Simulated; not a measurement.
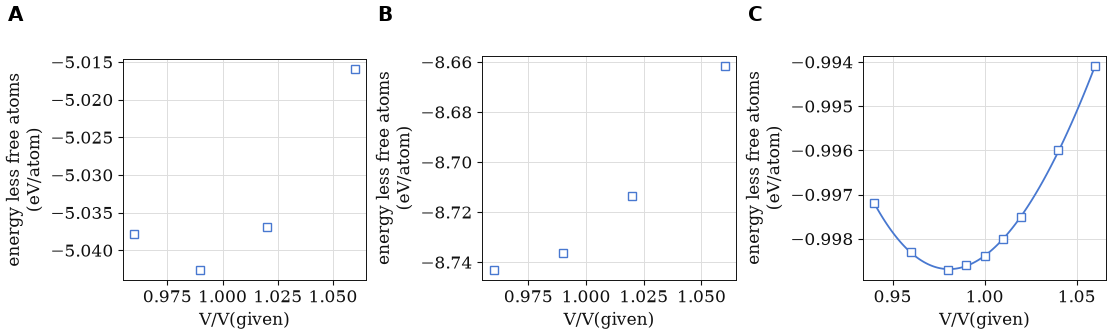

Each panel shows the energy less free atoms against V/V(given) for one of these solids: LiPt, P-6m2 (No. 187), 13.6 Å³/atom; Rb, Im-3m (No. 229), 88.4 Å³/atom; ZrRh, Pm-3m (No. 221), 17.9 Å³/atom.

Calculation: periodic Kohn-Sham DFT of a crystal at fixed atoms, scaled to the stated factor times the given cell; pressure positive in compression, energy less spherical unpolarised free atoms. Level: PBEsol.

Q: Which panel belongs to which solid?

A: A is LiPt (energy less free atoms from −5.0426 eV/atom to −5.0160 eV/atom); B is ZrRh (energy less free atoms from −8.7430 eV/atom to −8.6617 eV/atom); C is Rb (energy less free atoms from −0.9987 eV/atom to −0.9941 eV/atom, V0 86.67 Å³/atom, B0 2.98 GPa).

For LiPt, limits of the calculation: no spin-orbit coupling on heavy atoms; the atomic fractions, and in a volume scan the shape, are frozen while scaling, which makes layered, chain and framework solids too stiff.

Timing: 17 timed runs behind this took 1.9 to 88 s of wall time each (median 2.9 s), on one thread of Arm Neoverse V1 or Arm Neoverse V2. The hosts were shared, and the program was a development build.
